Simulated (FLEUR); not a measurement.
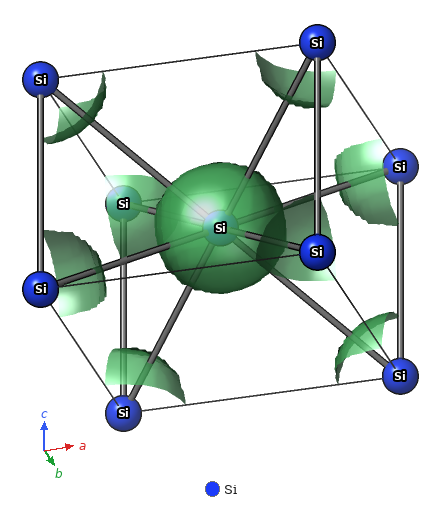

*Si. Isosurface of the electron density at 0.5 e/Å³ (green), seen at an oblique angle. Sticks mark near contacts.*

Space group I4/mmm; a cell that goes back to a database of computed crystals (as listed there, or changed since), not necessarily the ambient phase.

Level of theory: Kohn-Sham DFT of a periodic cell, PBE, all-electron in FLEUR MaX-R8.1 (later development tree).

The calculation treats all electrons.

> Which contacts does the surface bridge?

At this value the density breaks into separate islands. It bridges none of the near contacts. It is pinched off along the shortest Si–Si (2.64 Å) contacts. On the grid the lowest density along these lines, outside the cores, is 0.31 e/Å³ (Si–Si, 2.64 Å).

The PBE single point behind this took 37 s (wall time) on one thread of Arm Neoverse V2. The command was `inpgen -f crystal.txt -profile fastHighL; fleur_MPI`. The host was shared with other jobs.
